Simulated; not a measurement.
## Single-point calculation, with input and output: SiO2

The run: single-point calculation of SiO2 (P1, 6 atoms in the cell). Method and program: DFT LDA, scalar-relativistic, plane waves, PAW, no spin polarisation.

The structure derives from an entry of the Crystallography Open Database. It belongs to a series of runs on one base structure; here: atom 1 (Si) moved by (-0.200, -0.200) A along [1 1 0] and z. Figures and captions count atoms from 1; the log counts them from 0 in places.

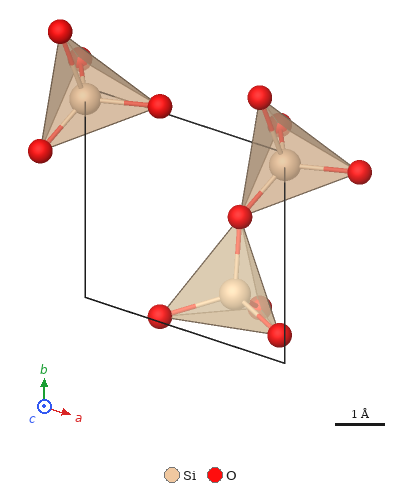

The structure as given in the input (polyhedral view of the cell of the calculation, set on other vectors, along the c axis; polyhedra are completed across the faces of the cell). An atom can appear more than once, as a periodic image.

### The input
```yaml
crystal:
  lattice:
    - [-2.4624995674, 2.4624995674, 3.6436692979]
    - [2.4624995674, -2.4624995674, 3.6436692979]
    - [2.4624995674, 2.4624995674, -3.6436692979]
  atoms:
    - { symbol: Si, position: [-0.0561598629, -0.0561598629, -0.0574300025] }
    - { symbol: Si, position: [0.75, 0.25, 0.5] }
    - { symbol: O, position: [0.9742769794, 0.625, 0.8492769794] }
    - { symbol: O, position: [0.375, 0.2242769794, 0.3492769794] }
    - { symbol: O, position: [0.7757230206, 0.125, 0.1507230206] }
    - { symbol: O, position: [0.875, 0.0257230206, 0.6507230206] }
basis:
  ecutwfc: 420
kpoints:
  mp_grid: { grid: [8, 8, 8] }
hamiltonian:
  xc: lda
scf:
  occupations: { method: gaussian, width: 0.05 }
output:
  forces: true
  stress: true
  eigenvalues: true
  write_density: true
  write_potential: true
  elf: true
  volumetric_format: npy
```

Launch command:
```bash
dft run input.yaml --threads 2 --pin off --max-ram 5120MiB --backend cpu --events-out ev --progress --plain --runs-dir out
```

### What the program printed
```
Engine: dft, x86_64-unknown-linux-gnu
Pseudopotentials: kind: paw
Pseudopotential: Si, paw, valence charge 4, recommended cutoff 420 eV (normal), Si.paw
Pseudopotential: O, paw, valence charge 6, recommended cutoff 420 eV (normal), O.paw
Functional definition: SPW92
  exchange = slater_x
  correlation = pw_c
Crystal: 6 atoms, lattice volume = 88.379 Å³
Basis set: ecut = 420 eV, 1737 PW (Γ)
Bands: 22, of which v1, the nominal top of the filled ones, is band 16 counted from 1 (15 counted from 0)
Symmetry: 1 space group operations
Space group: P1 (ITA 1), of the structure as read, at distance tolerance 4.5e-5 Å
k-points: 260 of 512 (time reversal used)
Non-local potential: Si, projectors of the file, l = 0: 2, l = 1: 2, l = 2: 2
Non-local potential: O, projectors of the file, l = 0: 2, l = 1: 2, l = 2: 1
PAW form: soft (Blöchl's): semilocal exchange-correlation on the pseudo side does not see the compensation charge
PAW frozen core: Si, regenerated for the run's functional, and the local potential with it (the file was generated under x = pbe(κ = 0.804, μ = 0.2195149727645171), c = pbe(β = 0.06672455060314922))
PAW frozen core: O, regenerated for the run's functional, and the local potential with it (the file was generated under x = pbe(κ = 0.804, μ = 0.2195149727645171), c = pbe(β = 0.06672455060314922))
PAW one-centre angular grid: Si, 110 points (default); XC on 64 Gauss nodes
PAW one-centre angular grid: O, 110 points (default); XC on 64 Gauss nodes
Initial density: superposition of atomic densities (neutral atoms: chi_scale 0, normalization atom), corrected by the library's trained network
Initial wavefunctions: pseudopotential atomic-orbital guess
Functional: x = slater, c = lda
SCF iter   1: F=—  HF=-3443.946693 eV  |F-HF|=—  |Δ(HF+E_count)|=         —  Δρ=1.16e-2  dr2=1.05e-1  ethr=1.77e-3  ⟨swp⟩=7.0  Hψ=35275  notcnv=0  defer=43
preconditioner: auto → none  [insulator: Δε(μ)=4.649 eV  Ē_g=16.173 eV  σ=0.050 eV  W_gap=1.00  n_scr=14 (ndim 8)  ℏωp=22.3 eV  f_vac=0.242  D(μ)=0.00/eV (n_scr^D=0)  ε∞_Penn≈2.9]
SCF iter   2: F=—  HF=-3443.921925 eV  |F-HF|=—  |Δ(HF+E_count)|=   2.48e-2  Δρ=5.74e-3  dr2=1.44e-2  ethr=3.27e-4  ⟨swp⟩=2.0  Hψ=11969  notcnv=0  defer=406
SCF iter   3: F=—  HF=-3443.917175 eV  |F-HF|=—  |Δ(HF+E_count)|=   4.75e-3  Δρ=1.48e-3  dr2=7.41e-4  ethr=4.49e-5  ⟨swp⟩=2.0  Hψ=9634  notcnv=0  defer=406
SCF iter   4: F=—  HF=-3443.917076 eV  |F-HF|=—  |Δ(HF+E_count)|=   9.94e-5  Δρ=8.80e-4  dr2=5.58e-4  ethr=2.31e-6  ⟨swp⟩=2.0  Hψ=9270  notcnv=0  defer=406
SCF iter   5: F=—  HF=-3443.916926 eV  |F-HF|=—  |Δ(HF+E_count)|=   1.50e-4  Δρ=6.69e-5  dr2=2.32e-6  ethr=1.74e-6  ⟨swp⟩=2.0  Hψ=8048  notcnv=0  defer=406
SCF iter   6: F=—  HF=-3443.916927 eV  |F-HF|=—  |Δ(HF+E_count)|=   1.32e-6  Δρ=2.62e-5  dr2=2.94e-7  ethr=7.25e-9  ⟨swp⟩=2.0  Hψ=9476  notcnv=0  defer=406
SCF iter   7: F=-3443.916927 eV  HF=-3443.916927 eV  |F-HF|=6.88e-8  |Δ(HF+E_count)|=   4.58e-8  Δρ=1.11e-5  dr2=8.48e-8  ethr=3.13e-10  ⟨swp⟩=15.3  Hψ=45867  notcnv=0
SCF 1 converged in 7 iterations: F = -3443.916927 eV  dr2 = 8.48e-8
  greatest PAW one-centre occupation: 0.872 electrons in one spin orbital (limit 2), on the O atom at site 2 (counted from 0), in its partial waves of l = 0
```

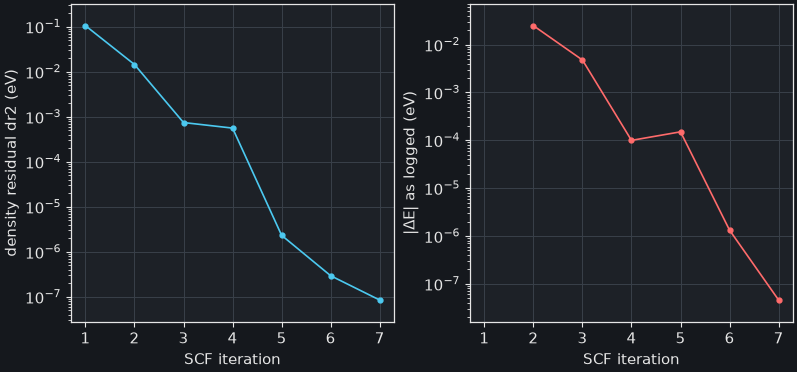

Convergence of the self-consistent field: density residual dr2 and size of the energy change against the SCF iteration. The residual falls at every step.

```
SCF converged after 7 iterations
Free energy (F): -3443.916927 eV
Harris-Foulkes:  -3443.916927 eV  (|F-HF|=6.88e-8)
Internal energy: -3443.916927 eV  (E = F + TS)
E sigma→0 (E₀):  -3443.916927 eV
Fermi energy:    3.618084 eV
--- Per-component energies (eV) ---
  E_band       = -194.655880
  E_kinetic    = 802.608051
  E_local      = -2332.347657  (includes V_loc(G=0)·N_el)
  E_nonlocal   = 252.773989
  E_hartree    = 855.946736
  E_xc         = -401.767594
  E_vxc        = -470.108954  (∫ρ·V_xc dr)
  E_paw        = -1566.555240  (= ΣΔE_a)
  E_vpaw       = -159.480117  (= ΣTr[D̂ρ^β])
  E_aug_tail   = 0.010651  (compensation charges beyond the density's cutoff)
  E_ewald      = -1055.142211
  E_core_change = 0.556347  (= ΣΔE_core)
  E_smearing   = -0.000000  (= −TS)
  E_closure    = 0.000000  (closes the sum)
  Σ components = -3443.916927   (vs F -3443.916927, Δ=0.00e0)
--- Forces (eV/Å), atoms counted from 1 ---
  atom   1  Si     7.84273312     0.16880605     7.54864139
  atom   2  Si    -0.85404813    -1.47314053    -2.08762652
  atom   3  O     -5.65484569     2.90171763    -3.74324818
  atom   4  O     -0.84062743    -1.29419731    -1.09945005
  atom   5  O     -0.00372252    -0.19549600    -0.35808135
  atom   6  O     -0.48939502    -0.10779293    -0.26013339
  max |Σ_I F_I| component: 1.03e-4 eV/Å
--- Stress (GPa, compression-positive) ---
       13.774296      -8.658933       6.453835
       -8.658932      -2.254458      -9.545858
        6.453835      -9.545859       2.122076
  P = ⅓ Tr σ = 4.5473 GPa (45.473 kbar)
--- Band table (eV; the first three rows and the last of 260) ---
  k-point 0: bands = ["-18.9819", "-17.1199", "-16.3800", "-14.8307", "-8.7654", "-5.4291", "-5.1552", "-4.3128", "-2.3398", "-2.0483", "-1.4688", "-1.0222", "-0.4967", "-0.1044", "0.8453", "1.2191", "6.0171", "9.0313", "10.6286", "11.0805", "11.4806", "11.9020"]
  k-point 1: bands = ["-18.9386", "-17.1326", "-16.4367", "-14.8640", "-8.6102", "-5.4402", "-5.1627", "-4.2283", "-2.4326", "-2.0325", "-1.4635", "-1.0597", "-0.6715", "-0.1189", "0.8246", "1.1872", "6.3495", "9.2064", "10.3900", "10.9543", "11.5948", "11.9419"]
  k-point 2: bands = ["-18.8237", "-17.1705", "-16.5782", "-14.9374", "-8.1928", "-5.6163", "-5.0841", "-3.9832", "-2.6660", "-2.0191", "-1.4699", "-1.2157", "-0.9221", "-0.2200", "0.7754", "1.1202", "7.1871", "9.5054", "10.3413", "10.5967", "11.5170", "12.1062"]
  k-point 259: bands = ["-18.6346", "-17.1822", "-16.8672", "-15.0291", "-7.1846", "-6.0842", "-5.0101", "-3.3201", "-2.7324", "-2.7112", "-1.5446", "-1.3275", "-1.2155", "-0.4256", "0.1892", "1.1601", "8.4337", "9.4621", "10.1745", "11.0647", "11.7161", "12.1790"]
```

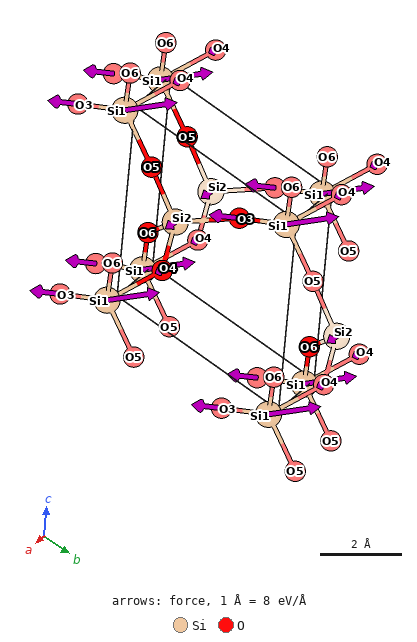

Forces on the atoms as pink arrows (ball-and-stick view of the cell of the calculation, set on other vectors, seen slightly off an axis; neighbours outside the cell are drawn fainter; atoms are numbered from 1 in the order of the input); the smallest are left out. The largest act on Si1 (10.89 eV/Å); O3 (7.38 eV/Å). The geometry is not a stationary point of this energy.

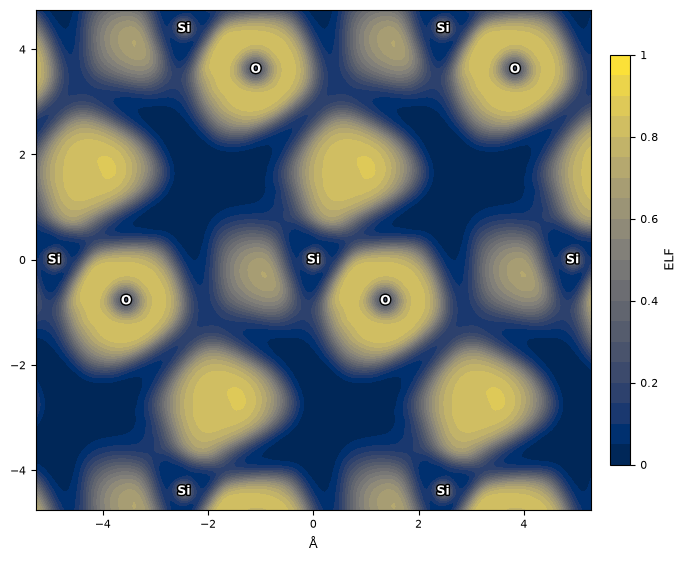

ELF on the (100) plane of the conventional cell. Atoms in the plane: Si and O. Si–O (1.58 Å): the ELF peaks at about 0.85 between the atoms (a polar covalent bond). The fields are those of the smooth PAW valence density.

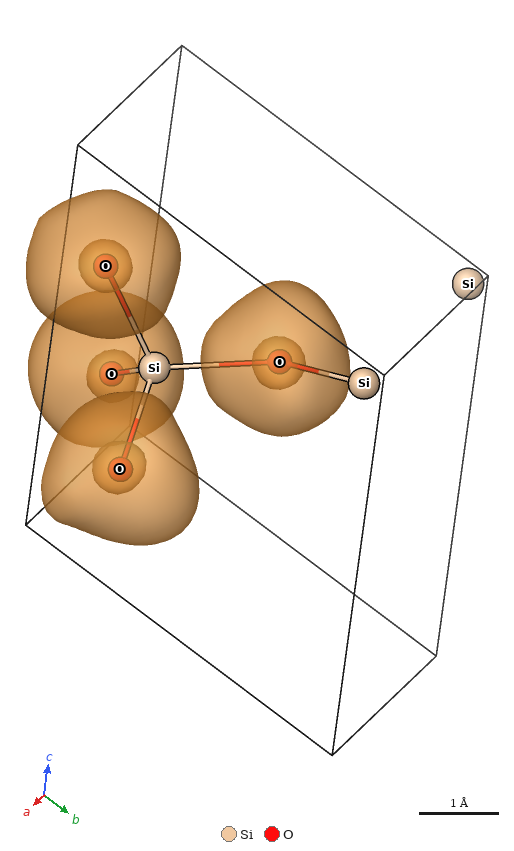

Isosurface of the ELF at 0.65 (orange), seen slightly off an axis. Core shells and regions of very low density are left out. Sticks mark near contacts. The outline is the cell set on symmetry axes. Along the contacts the grid gives the following. Si–O (1.45 Å): the ELF peaks at about 0.85 between the atoms (inside overlapping PAW spheres, so only a guide), which marks a polar covalent bond. Si–O (1.58 Å): the ELF peaks at about 0.85 between the atoms, which marks a shared but strongly polarised pair.

### Summary

```csv
quantity,value
outcome,converged
space group (tolerance 0.01 Å),P1 (1)
electrons treated,32
free energy,−3443.9169 eV
Fermi energy,3.618 eV
gap on the k-point mesh,4.80 eV
pressure,4.55 GPa
largest force (length of the vector),10.887 eV/Å
hardware,"2 threads of Intel Xeon (Granite Rapids), 32 GiB of memory available, shared host"
wall time,15 s (CPU time 30 s)
peak memory,0.7 GiB
```
